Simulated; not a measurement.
**Cu: 7 runs along one coordinate**

System: Cu (2 atoms in the cell).
Method: DFT r2SCAN, scalar-relativistic, plane waves, PAW, no spin polarisation.

The 7 runs differ only in the geometry, by a strain of the cell at fixed fractional positions. Against run 4, the strain is εxx = η and εyy = η. The structure derives from a Materials Project entry.

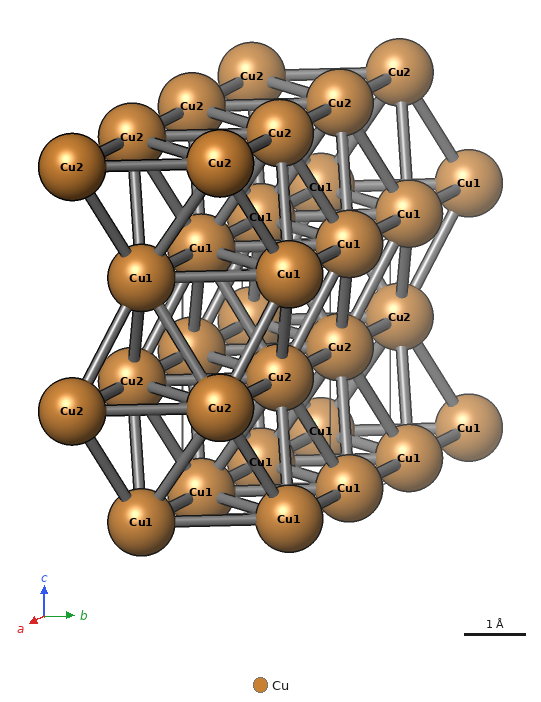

Figure 1. The structure of run 4 (ball-and-stick view of the cell of the calculation, repeated 4 × 2 × 2, seen slightly off an axis; atoms are numbered from 1 in the order of the input). An atom can appear more than once, as a periodic image.

**Input of run 4**
```yaml
crystal:
  lattice:
    - [2.4390680447, 0.0, 0.0]
    - [-1.2195340223, 2.1122948883, 0.0]
    - [0.0, 0.0, 4.112571]
  atoms:
    - { symbol: Cu, position: [0.3333333333, 0.6666666667, 0.25] }
    - { symbol: Cu, position: [0.6666666667, 0.3333333333, 0.75] }
basis:
  ecutwfc: 500
kpoints:
  mp_grid: { grid: [24, 24, 12] }
hamiltonian:
  xc: r2scan
scf:
  occupations: { method: gaussian, width: 0.15 }
output:
  forces: true
  stress: true
  eigenvalues: true
```

Command:
```bash
dft run input.yaml --threads 1 --pin off --max-ram 2560MiB --backend cpu --events-out ev --progress --plain --runs-dir out
```

Lattice vectors (Å) and fractional positions of run 4:
```
   2.439068    0.000000    0.000000
  -1.219534    2.112295    0.000000
   0.000000    0.000000    4.112571
Cu  0.333333  0.666667  0.250000
Cu  0.666667  0.333333  0.750000
```

Run 3 differs from it as follows:
```diff
-    - [2.4390680447, 0.0, 0.0]
-    - [-1.2195340223, 2.1122948883, 0.0]
+    - [2.3440394196, 0.0, 0.0]
+    - [-1.1720197098, 2.0299976848, 0.0]
```

**Results, with one run withheld**

```tsv
run	strain parameter η (%)	free energy per atom, from the lowest run given (meV)	pressure (GPa)
1	−11.6883	1078.69	130.26
2	−7.7922	491.37	75.36
3	−3.8961	?	?
4	0.0000	0.00	15.53
5	11.6883	79.06	−15.29
6	17.5273	258.84	−19.73
7	19.4805	327.13	−20.46
```

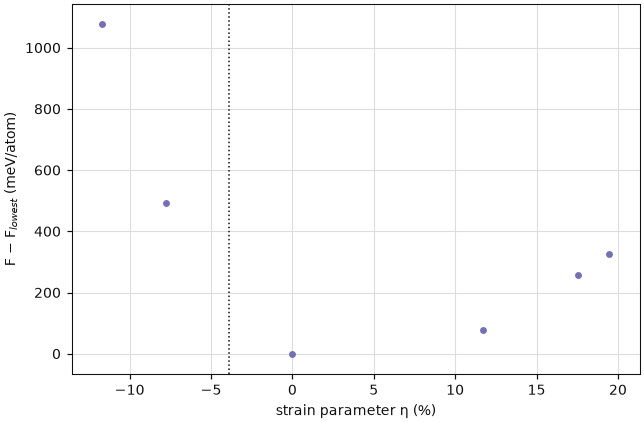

Figure 2. Free energy per atom of the runs given; the dotted line marks run 3.

Estimate the energy of run 3 from the others.

A cubic polynomial in the coordinate, fitted to the 6 runs given, misses them by at most 22.32 meV per atom. With x = η − 4.8693, it reads F = −61.694 + 6.8603 x + 2.8224 x² − 0.10335 x³ (meV per atom). At run 3 it gives 164.63 meV per atom, and the run itself gives 159.32. The fit has its minimum at η = 3.7258 %.

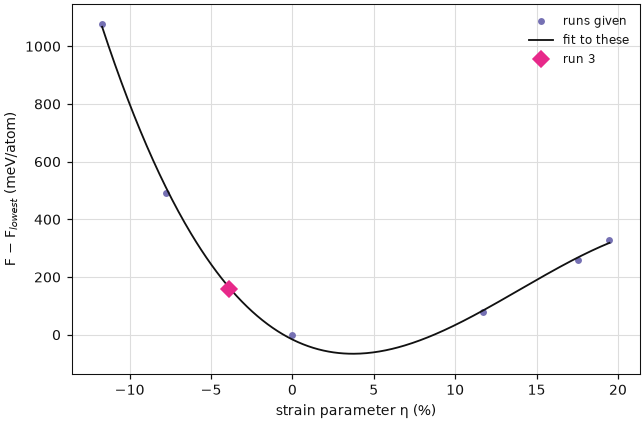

Figure 3. The fit and the withheld run.

**Output, shortened to warnings, some set-up lines, iterations and results (run 3)**
```
Basis set: ecut = 500 eV, 513 PW (Γ), exchange–correlation on 72×72×120 points (64 copies of the dense FFT grid, shifted against one another)
Symmetry: 24 space group operations
k-points: 427 of 6912
Initial density: superposition of atomic densities (neutral atoms: chi_scale 0, normalization atom), corrected by the library's trained network
[...]
SCF iter   1: F=—  HF=-13262.080720 eV  |F-HF|=—  |Δ(HF+E_count)|=         —  Δρ=3.84e-2  dr2=1.52e-1  dr2_τ=1.31e-3  ethr=1.77e-3  ⟨swp⟩=4.9  Hψ=36025  notcnv=0
SCF iter   2: F=—  HF=-13262.065992 eV  |F-HF|=—  |Δ(HF+E_count)|=   1.47e-2  Δρ=6.41e-3  dr2=1.98e-3  dr2_τ=2.03e-3  ethr=3.99e-4  ⟨swp⟩=2.0  Hψ=19202  notcnv=0  defer=79
SCF iter   3: F=—  HF=-13262.058416 eV  |F-HF|=—  |Δ(HF+E_count)|=   7.58e-3  Δρ=6.70e-3  dr2=5.49e-3  dr2_τ=4.08e-5  ethr=5.20e-6  ⟨swp⟩=2.1  Hψ=19462  notcnv=0  defer=79
SCF iter   4: F=—  HF=-13262.056888 eV  |F-HF|=—  |Δ(HF+E_count)|=   1.53e-3  Δρ=5.26e-4  dr2=9.15e-6  dr2_τ=7.32e-6  ethr=5.20e-6  ⟨swp⟩=2.0  Hψ=14437  notcnv=0  defer=79
SCF iter   5: F=—  HF=-13262.056951 eV  |F-HF|=—  |Δ(HF+E_count)|=   6.32e-5  Δρ=1.67e-4  dr2=3.06e-6  dr2_τ=1.08e-7  ethr=2.41e-8  ⟨swp⟩=2.1  Hψ=18077  notcnv=0  defer=79
SCF iter   6: F=—  HF=-13262.056956 eV  |F-HF|=—  |Δ(HF+E_count)|=   4.89e-6  Δρ=3.76e-5  dr2=1.67e-7  dr2_τ=9.18e-9  ethr=8.05e-9  ⟨swp⟩=2.0  Hψ=17894  notcnv=0  defer=79
SCF iter   7: F=-13262.056957 eV  HF=-13262.056957 eV  |F-HF|=1.48e-9  |Δ(HF+E_count)|=   1.52e-7  Δρ=5.55e-6  dr2=4.10e-9  dr2_τ=8.65e-11  ethr=2.63e-10  ⟨swp⟩=6.1  Hψ=44341 …
SCF 1 converged in 7 iterations: F = -13262.056957 eV  dr2 = 4.10e-9
SCF converged after 7 iterations
Free energy (F): -13262.056957 eV
Harris-Foulkes:  -13262.056957 eV  (|F-HF|=1.48e-9)
Internal energy: -13262.048232 eV  (E = F + TS)
E sigma→0 (E₀):  -13262.052594 eV
Entropy (-TS):   -0.008724 eV (-4.362 meV/atom)
Fermi energy:    21.054470 eV
--- Per-component energies (eV) ---
  E_band       = -626.575743
  E_kinetic    = 605.048859
  E_local      = -7426.159837  (includes V_loc(G=0)·N_el)
  E_nonlocal   = 788.992859
  E_hartree    = 3309.080814
  E_xc         = -171.053545
  E_vxc        = -254.669690  (∫ρ·V_xc dr)
  E_paw        = -3353.235051  (= ΣΔE_a)
  E_vpaw       = -976.360451  (= ΣTr[D̂ρ^β])
  E_aug_tail   = 0.000289  (compensation charges beyond the density's cutoff)
  E_vtau       = 18.417317  (kinetic-family band-sum trace: ∫τ·v_τ [+ j·A + Jᵃ·Aᵃ] dr)
  E_ewald      = -7014.120404
  E_core_change = -0.602216  (= ΣΔE_core)
  E_smearing   = -0.008724  (= −TS)
  E_closure    = -0.000000  (closes the sum)
  Σ components = -13262.056957   (vs F -13262.056957, Δ=0.00e0)
--- Forces (eV/Å), atoms counted from 1 ---
  atom   1  Cu     0.00000000     0.00000000     0.00000000
  atom   2  Cu     0.00000000    -0.00000000     0.00000000
  max |Σ_I F_I| component: 4.63e-18 eV/Å
--- Stress (GPa, compression-positive) ---
       47.375199       0.000000       0.000000
        0.000000      47.375199       0.000000
        0.000000       0.000000      22.858352
  P = ⅓ Tr σ = 39.2029 GPa (392.029 kbar)
```

Cost: 7 timed runs behind this (r2SCAN single point; inputs of 2 atoms) took 17 to 30 s of wall time each (median 21 s), on one thread of Intel Xeon at 2.7 GHz. The hosts were shared, and the program was a development build.
